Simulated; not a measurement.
Take the following structure.

```cif
data_structure
_symmetry_space_group_name_H-M 'F m -3 m'
_symmetry_Int_Tables_number 225
_cell_length_a 4.6990
_cell_length_b 4.6990
_cell_length_c 4.6990
_cell_angle_alpha 90.000
_cell_angle_beta 90.000
_cell_angle_gamma 90.000
_cell_volume 103.76
loop_
_atom_site_label
_atom_site_type_symbol
_atom_site_symmetry_multiplicity
_atom_site_Wyckoff_symbol
_atom_site_fract_x
_atom_site_fract_y
_atom_site_fract_z
_atom_site_occupancy
Cd1 Cd 4 a 0.00000 0.00000 0.00000 1
O1 O 4 b 0.50000 0.00000 0.00000 1
```

Say what kind of structure these coordinates give.

It has the composition CdO. Space group Fm-3m (No. 225), lattice face-centred cubic. The structure is of the kind named rock salt (NaCl type). Cell content 4 Cd, 4 O; Z = 4. The polyhedra are CdO6 octahedra; they share corners and edges. Cd is linked to six O in an octahedral arrangement at 2.35 Å. The coordination shell of O holds six Cd in an octahedral arrangement at 2.35 Å. The bonds build a three-dimensional framework.

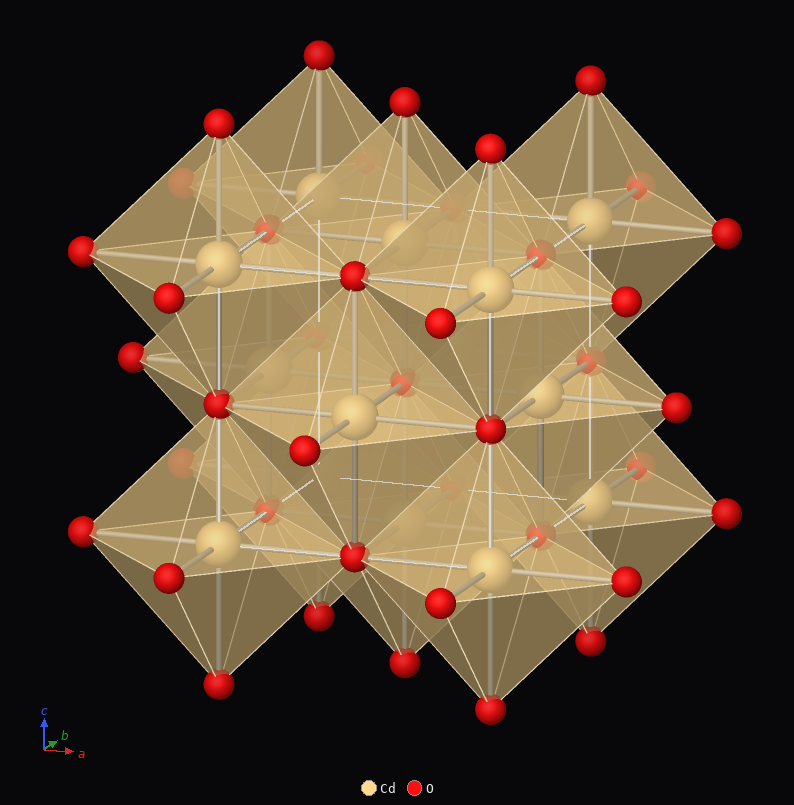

Drawn in the polyhedral manner and seen slightly off an axis. The box is the conventional unit cell; atoms on or close to its faces, edges and corners are drawn wherever they repeat. Some neighbours outside the box are added. Colours: cadmium orange, oxygen red.

Provenance: a structure based on an entry of the Crystallography Open Database. Earlier steps of the study may have refined or changed the cell and positions. A calculation with the program used it as input.

Time and hardware: a run of the PBEsol single point behind this (2 atoms in its input) took 2.1 s of wall time on one thread of Intel Xeon Platinum 8375C (Ice Lake), with a peak memory of 0.3 GiB. The command was `dft run input.yaml --threads 1 --pin off --max-ram 4096MiB --backend cpu --events-out ev --progress --plain --runs-dir out`. The host was shared, and the program was a development build.
